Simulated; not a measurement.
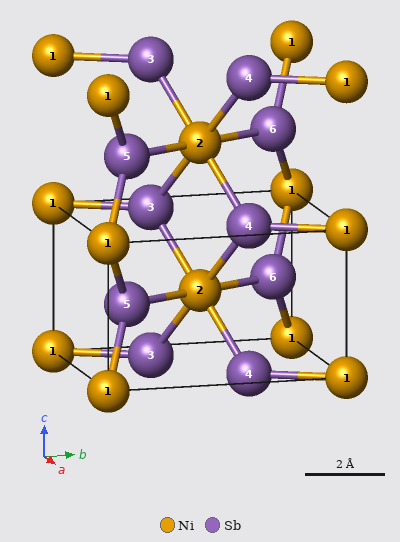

The structure as given in the input (ball-and-stick view of the cell of the calculation, repeated 1 × 1 × 2, seen slightly off an axis; atoms are numbered from 1 in the order of the input). An atom can appear more than once, as a periodic image. Near neighbours in the periodic cell (some may lie outside the picture): Ni has 6 Sb at 2.52 to 2.56 Å; Sb has 3 Ni at 2.52 to 2.56 Å and 1 Sb at 2.89 Å.

# NiSb2: band-structure calculation

NiSb2 (Pnnm, 6 atoms in the cell), computed with DFT PBEsol, scalar-relativistic, plane waves, PAW, no spin polarisation.

The structure derives from an entry of the Crystallography Open Database. Figures and captions count atoms from 1; the log counts them from 0 in places.

## Input file
```yaml
crystal:
  lattice:
    - [5.1504399531, 0.0, 0.0]
    - [0.0, 6.2752737717, 0.0]
    - [0.0, 0.0, 3.8311616668]
  atoms:
    - { symbol: Ni, position: [0.0, 0.0, 0.0] }
    - { symbol: Ni, position: [0.5, 0.5, 0.5] }
    - { symbol: Sb, position: [0.2207161714, 0.3578192933, 0.0] }
    - { symbol: Sb, position: [0.7792838286, 0.6421807067, 0.0] }
    - { symbol: Sb, position: [0.7207161714, 0.1421807067, 0.5] }
    - { symbol: Sb, position: [0.2792838286, 0.8578192933, 0.5] }
basis:
  ecutwfc: 420
kpoints:
  mp_grid: { grid: [8, 6, 10] }
  band_path:
    path:
      - [[0.0, 0.0, 0.0], [0.5, 0.0, 0.0], [0.5, 0.5, 0.0], [0.0, 0.5, 0.0], [0.0, 0.0, 0.0], [0.0, 0.0, 0.5], [0.5, 0.0, 0.5], [0.5, 0.5, 0.5], [0.0, 0.5, 0.5], [0.0, 0.0, 0.5]]
      - [[0.5, 0.0, 0.0], [0.5, 0.0, 0.5]]
      - [[0.0, 0.5, 0.0], [0.0, 0.5, 0.5]]
      - [[0.5, 0.5, 0.0], [0.5, 0.5, 0.5]]
    npoints: 14
hamiltonian:
  xc: pbesol
scf:
  occupations: { method: gaussian, width: 0.1 }
  n_extra_bands: 15
output:
  forces: true
  stress: true
  eigenvalues: true
  populations: true
  dos: { projected: true, de: 0.02, nscf_kmesh: { grid: [12, 9, 15] } }
  bader: true
  write_density: true
  write_potential: true
  elf: true
  volumetric_format: npy
```

Launched with:
```bash
dft run input.yaml --threads 1 --pin off --max-ram 2560MiB --backend cpu --events-out ev --progress --plain --runs-dir out
```

## Log
```
scf.n_extra_bands = 15 over 48 filled bands (N_el = 96.0): the run solves 63 bands
Engine: dft, aarch64-unknown-linux-gnu
Pseudopotentials: kind: paw
Pseudopotential: Ni, paw, valence charge 18, recommended cutoff 420 eV (normal), Ni.paw
Pseudopotential: Sb, paw, valence charge 15, recommended cutoff 420 eV (normal), Sb.paw
Functional definition: PBEsol
  exchange = pbesol_x
  correlation = pbesol_c
Crystal: 6 atoms, lattice volume = 123.825 Å³
Basis set: ecut = 420 eV, 2433 PW (Γ), exchange–correlation on 72×90×54 points (8 copies of the dense FFT grid, shifted against one another)
Bands: 63, of which v1, the nominal top of the filled ones, is band 48 counted from 1 (47 counted from 0)
Symmetry: 8 space group operations
Space group: Pnnm (ITA 58), of the structure as read, at distance tolerance 5.0e-5 Å
k-points: 120 of 480
Non-local potential: Ni, projectors of the file, l = 0: 3, l = 1: 2, l = 2: 3, l = 3: 1
Non-local potential: Sb, projectors of the file, l = 0: 2, l = 1: 2, l = 2: 2, l = 3: 2
PAW form: soft (Blöchl's): semilocal exchange-correlation on the pseudo side does not see the compensation charge
PAW frozen core: Ni, regenerated for the run's functional, and the local potential with it (the file was generated under x = pbe(κ = 0.804, μ = 0.2195149727645171), c = pbe(β = 0.06672455060314922))
PAW frozen core: Sb, regenerated for the run's functional, and the local potential with it (the file was generated under x = pbe(κ = 0.804, μ = 0.2195149727645171), c = pbe(β = 0.06672455060314922))
PAW one-centre angular grid: Ni, 590 points (default); XC on 64 Gauss nodes
PAW one-centre angular grid: Sb, 590 points (default); XC on 64 Gauss nodes
Initial density: superposition of atomic densities (neutral atoms: chi_scale 0, normalization atom), corrected by the library's trained network
Initial wavefunctions: pseudopotential atomic-orbital guess
Functional: x = pbesol(κ = 0.804, μ = 0.12345679012345678), c = pbesol(β = 0.046)
SCF iter   1: F=—  HF=-37243.725393 eV  |F-HF|=—  |Δ(HF+E_count)|=         —  Δρ=1.66e-2  dr2=2.38e-1  ethr=1.77e-3  ⟨swp⟩=7.0  Hψ=31236  notcnv=0  defer=419
preconditioner: auto → Kerker (q_TF=auto, 2.615 Å⁻¹)  [metal: Δε(μ)=0.009 eV  Ē_g=21.863 eV  σ=0.100 eV  W_gap=0.05  n_scr=38 (ndim 8)  ℏωp=29.8 eV  f_vac=0.001  D(μ)=2.75/eV (n_scr^D=16)]
SCF iter   2: F=—  HF=-37243.705720 eV  |F-HF|=—  |Δ(HF+E_count)|=   1.97e-2  Δρ=5.35e-3  dr2=3.00e-2  ethr=2.48e-4  ⟨swp⟩=2.0  Hψ=9459  notcnv=0  defer=570
SCF iter   3: F=—  HF=-37243.703302 eV  |F-HF|=—  |Δ(HF+E_count)|=   2.42e-3  Δρ=1.19e-3  dr2=2.46e-3  ethr=3.12e-5  ⟨swp⟩=1.0  Hψ=6572  notcnv=0  defer=570
SCF iter   4: F=—  HF=-37243.703064 eV  |F-HF|=—  |Δ(HF+E_count)|=   2.38e-4  Δρ=2.04e-4  dr2=1.00e-4  ethr=2.56e-6  ⟨swp⟩=2.0  Hψ=7831  notcnv=0  defer=570
SCF iter   5: F=—  HF=-37243.703057 eV  |F-HF|=—  |Δ(HF+E_count)|=   7.10e-6  Δρ=6.87e-5  dr2=1.05e-5  ethr=1.04e-7  ⟨swp⟩=2.1  Hψ=11002  notcnv=0  defer=570
SCF iter   6: F=—  HF=-37243.703058 eV  |F-HF|=—  |Δ(HF+E_count)|=   1.13e-6  Δρ=3.01e-5  dr2=1.60e-6  ethr=1.10e-8  ⟨swp⟩=2.1  Hψ=11232  notcnv=0  defer=570
SCF iter   7: F=-37243.703058 eV  HF=-37243.703058 eV  |F-HF|=2.66e-8  |Δ(HF+E_count)|=   2.99e-8  Δρ=7.71e-6  dr2=9.94e-8  ethr=1.04e-10  ⟨swp⟩=14.4  Hψ=63163  notcnv=0
SCF 1 converged in 7 iterations: F = -37243.703058 eV  dr2 = 9.94e-8
  greatest PAW one-centre occupation: 1.001 electrons in one spin orbital (limit 2), on the Ni atom at site 1 (counted from 0), in its partial waves of l = 1
```

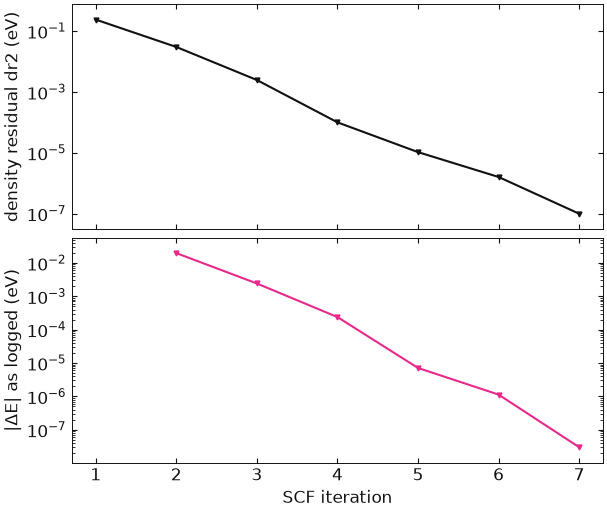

Convergence of the self-consistent field: density residual dr2 and size of the energy change against the SCF iteration. The residual falls at every step.

```
NSCF: frozen V_eff on 172 k-points
NSCF: frozen V_eff on 280 k-points
SCF converged after 7 iterations
Free energy (F): -37243.703058 eV
Harris-Foulkes:  -37243.703058 eV  (|F-HF|=2.66e-8)
Internal energy: -37243.688489 eV  (E = F + TS)
E sigma→0 (E₀):  -37243.695773 eV
Entropy (-TS):   -0.014569 eV (-2.428 meV/atom)
Fermi energy:    13.155096 eV
--- Per-component energies (eV) ---
  E_band       = -1239.508476
  E_kinetic    = 1405.109944
  E_local      = -14847.898610  (includes V_loc(G=0)·N_el)
  E_nonlocal   = 2735.771550
  E_hartree    = 6557.849024
  E_xc         = -722.459132
  E_vxc        = -610.085412  (∫ρ·V_xc dr)
  E_paw        = -21196.771224  (= ΣΔE_a)
  E_vpaw       = -3038.113688  (= ΣTr[D̂ρ^β])
  E_aug_tail   = 0.000956  (compensation charges beyond the density's cutoff)
  E_ewald      = -11177.013003
  E_core_change = 1.722006  (= ΣΔE_core)
  E_smearing   = -0.014569  (= −TS)
  E_closure    = 0.000000  (closes the sum)
  Σ components = -37243.703058   (vs F -37243.703058, Δ=0.00e0)
--- Forces (eV/Å), atoms counted from 1 ---
  atom   1  Ni     0.00000000    -0.00000000     0.00000000
  atom   2  Ni     0.00000000    -0.00000000     0.00000000
  atom   3  Sb     0.00046212     0.00142763     0.00000000
  atom   4  Sb    -0.00046212    -0.00142763     0.00000000
  atom   5  Sb     0.00046212    -0.00142763     0.00000000
  atom   6  Sb    -0.00046212     0.00142763     0.00000000
  max |Σ_I F_I| component: 1.39e-17 eV/Å
--- Stress (GPa, compression-positive) ---
        0.009712       0.000000      -0.000000
        0.000000      -0.010343      -0.000000
       -0.000000      -0.000000       0.012563
  P = ⅓ Tr σ = 0.0040 GPa (0.040 kbar)
--- Band table (eV; the first three rows and the last of 120) ---
  k-point 0: bands = ["-90.1054", "-90.1054", "-50.7125", "-50.7125", "-50.6554", "-50.6553", "-50.6091", "-50.6090", "-15.9144", "-15.9053", "-15.8507", "-15.8337", "-15.8126", "-15.8071", "-15.8061", "-15.8049", "-15.7887", "-15.7822", "-15.7805", "-15.7746", "-15.7687", "-15.7638", "-15.7616", "-15.7576", "-15.7559", "-15.7540", "-15.7414", "-15.7300", "0.3299", "3.5409", "3.8276", "5.0930", "7.1061", "8.5186", "9.4215", "10.0576", "10.2302", "10.3808", "10.6114", "10.7882", "10.9245", "10.9250", "10.9680", "11.0358", "11.0961", "11.4892", "12.0043", "12.8300", "14.6838", "15.9290", "16.0647", "16.3717", "16.6004", "16.8838", "18.4059", "18.6472", "19.3547", "19.7319", "19.7667", "20.4911", "21.0012", "21.8428", "22.6704"]
  k-point 1: bands = ["-90.1054", "-90.1054", "-50.7125", "-50.7125", "-50.6554", "-50.6554", "-50.6091", "-50.6090", "-15.9138", "-15.9057", "-15.8499", "-15.8334", "-15.8134", "-15.8102", "-15.8065", "-15.8005", "-15.7890", "-15.7816", "-15.7800", "-15.7732", "-15.7689", "-15.7655", "-15.7646", "-15.7563", "-15.7539", "-15.7511", "-15.7424", "-15.7300", "0.4248", "3.5666", "3.8987", "5.1254", "7.1970", "8.5048", "9.4577", "9.8913", "10.0171", "10.1929", "10.6311", "10.7694", "10.8876", "10.9513", "10.9599", "11.0470", "11.1694", "11.6317", "11.8202", "13.0279", "14.0060", "14.8616", "15.9953", "16.2823", "17.0621", "17.2091", "18.1028", "18.4080", "18.7126", "20.7350", "20.7878", "20.8899", "21.1693", "21.4896", "22.0897"]
  k-point 2: bands = ["-90.1054", "-90.1054", "-50.7125", "-50.7125", "-50.6555", "-50.6555", "-50.6091", "-50.6090", "-15.9124", "-15.9067", "-15.8477", "-15.8325", "-15.8156", "-15.8155", "-15.8050", "-15.7946", "-15.7898", "-15.7795", "-15.7794", "-15.7736", "-15.7699", "-15.7697", "-15.7605", "-15.7542", "-15.7531", "-15.7452", "-15.7449", "-15.7302", "0.7058", "3.5966", "4.1039", "5.2060", "7.4384", "8.3436", "9.5479", "9.5584", "9.5701", "9.9262", "10.6568", "10.7631", "10.8533", "10.9424", "11.0469", "11.2121", "11.2927", "11.4146", "11.6719", "12.9995", "13.3189", "13.9278", "14.6157", "16.1083", "16.9101", "17.1034", "17.7077", "18.7902", "19.3336", "20.0179", "20.2214", "21.8882", "22.5484", "22.5704", "22.9216"]
  k-point 119: bands = ["-90.1054", "-90.1054", "-50.7125", "-50.7125", "-50.6558", "-50.6558", "-50.6090", "-50.6090", "-15.9044", "-15.9044", "-15.8346", "-15.8346", "-15.8319", "-15.8319", "-15.7987", "-15.7987", "-15.7859", "-15.7859", "-15.7727", "-15.7727", "-15.7610", "-15.7610", "-15.7506", "-15.7506", "-15.7493", "-15.7493", "-15.7381", "-15.7381", "3.3902", "3.3902", "4.0865", "4.0865", "7.2382", "7.2382", "7.7213", "7.7213", "10.1322", "10.1322", "10.5302", "10.5302", "10.8607", "10.8607", "11.1188", "11.1188", "11.1372", "11.1372", "12.8450", "12.8450", "14.7215", "14.7215", "15.3803", "15.3803", "15.5410", "15.5410", "18.7436", "18.7436", "19.0658", "19.0658", "20.3958", "20.3958", "20.7370", "20.7370", "25.7017"]
--- Löwdin populations: 6 sites ---
  site symbol       q [e]
     0     Ni     17.6149
     1     Ni     17.6149
     2     Sb     15.0495
     3     Sb     15.0495
     4     Sb     15.0495
     5     Sb     15.0495
  spilling = 0.005959 (of n_electrons = 96.000000)
--- Bader charges: 6 sites ---
  site symbol  charge [e]  shift [e]
     0     Ni     -0.3831     0.0058
     1     Ni     -0.3831     0.0058
     2     Sb      0.1915     0.0029
     3     Sb      0.1915     0.0029
     4     Sb      0.1915     0.0029
     5     Sb      0.1915     0.0029
  estimated error of the sums over rays = 3.7e-4 e
```

## File bader_charges.tsv
```
# site	symbol	x_ang	y_ang	z_ang	partial_charge_e	electrons	volume_ang3	relative_density_drop	shared_charge_e	partial_wave_shift_e
# quadrature_error_electrons = 3.7e-4
0	Ni	0.0000	0.0000	0.0000	-0.38306	28.38306	14.18	-	-0.38306	0.00578
1	Ni	2.5752	3.1376	1.9156	-0.38307	28.38307	14.18	-	-0.38307	0.00578
2	Sb	1.1368	2.2454	0.0000	0.19153	50.80847	23.87	-	0.19153	0.00289
3	Sb	4.0137	4.0299	0.0000	0.19153	50.80847	23.87	-	0.19153	0.00289
4	Sb	3.7120	0.8922	1.9156	0.19153	50.80847	23.87	-	0.19153	0.00289
5	Sb	1.4384	5.3831	1.9156	0.19155	50.80845	23.87	-	0.19155	0.00289
```

## File populations.tsv
```
# site	symbol	l	j	q
# orbitals = lowdin
# n_electrons = 96.000000
# spilling = 0.005959
0	Ni	0_3S	-	1.992644
0	Ni	0_4S	-	0.668125
0	Ni	1_3P	-	5.996843
0	Ni	2_3D	-	8.957319
1	Ni	0_3S	-	1.992644
1	Ni	0_4S	-	0.668125
1	Ni	1_3P	-	5.996843
1	Ni	2_3D	-	8.957319
2	Sb	0_5S	-	1.758151
2	Sb	1_5P	-	3.294304
2	Sb	2_4D	-	9.997052
3	Sb	0_5S	-	1.758151
3	Sb	1_5P	-	3.294304
3	Sb	2_4D	-	9.997052
4	Sb	0_5S	-	1.758151
4	Sb	1_5P	-	3.294304
4	Sb	2_4D	-	9.997052
5	Sb	0_5S	-	1.758151
5	Sb	1_5P	-	3.294304
5	Sb	2_4D	-	9.997052
```

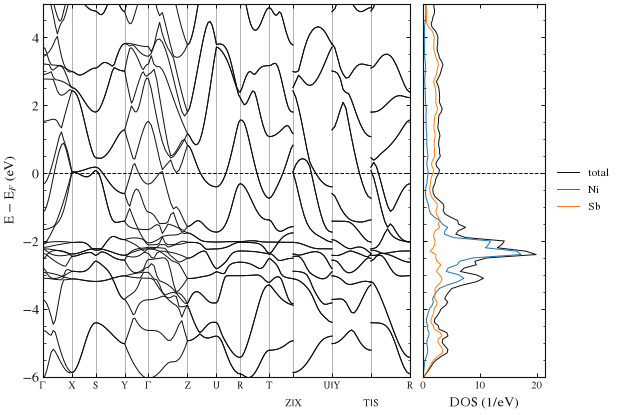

Band structure along Γ–X–S–Y–Γ–Z–U–R–T–Z|X–U|Y–T|S–R and density of states (projected on Löwdin-orthogonalised atomic shells), with energies from the Fermi level. Bands cross the Fermi level: a metal at this level of theory.

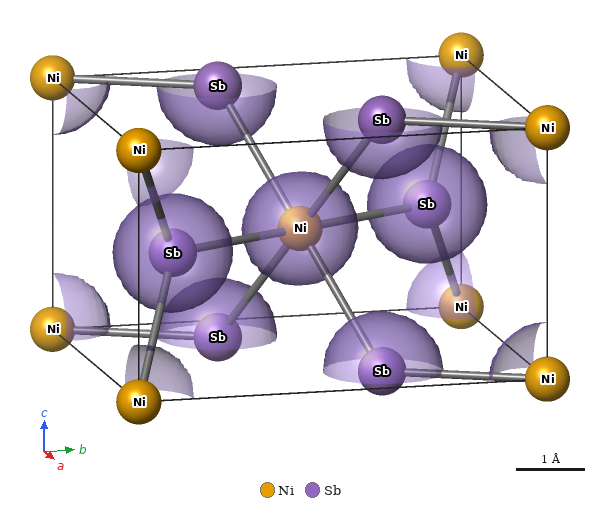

Isosurface of the valence charge density (pseudo) at 0.8 e/Å³ (purple), seen slightly off an axis. Sticks mark near contacts. The outline is the cell set on symmetry axes. At this value the density breaks into separate islands; it holds about 75 % of the electrons treated as valence (semicore included). It is pinched off along the Ni–Sb (2.52 Å) and Sb–Sb (2.89 Å) contacts. On the grid the lowest density along these lines, outside the cores, is 0.44 e/Å³ (Ni–Sb, 2.52 Å) and 0.36 e/Å³ (Sb–Sb, 2.89 Å). The fields are those of the smooth PAW valence density.

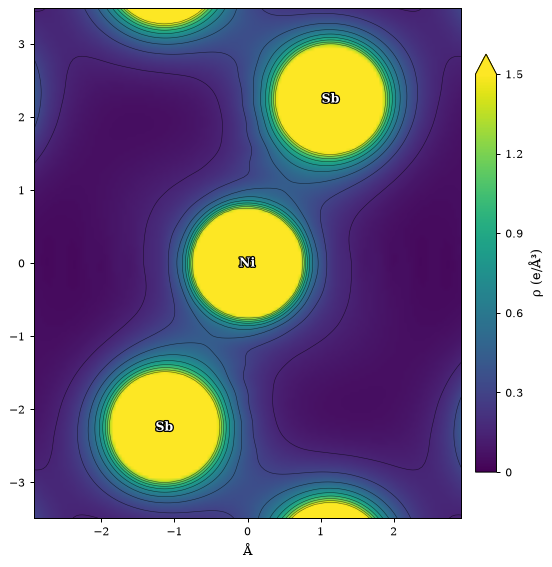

Valence electron density on the (001) plane of the conventional cell. Atoms in the plane: Ni and Sb. Ni–Sb (2.52 Å): the density is about 0.45 e/Å³ at the midpoint. Away from the nuclei the density in this plane falls to 0.03 e/Å³ at its lowest.

## Results in brief

- outcome: converged
- space group (tolerance 0.01 Å): Pnnm (58)
- electrons treated: 96
- free energy: −37243.7031 eV
- Fermi energy: 13.155 eV
- gap on the k-point mesh: none (metallic)
- pressure: 0.00 GPa
- largest force (length of the vector): 0.002 eV/Å
- hardware: 1 thread of Arm Neoverse V2, 24 GiB of memory available, shared host
- wall time: 3.6 min
- peak memory: 1.4 GiB

## Notes

The run has no spin polarisation, so a magnetic state may lie lower.
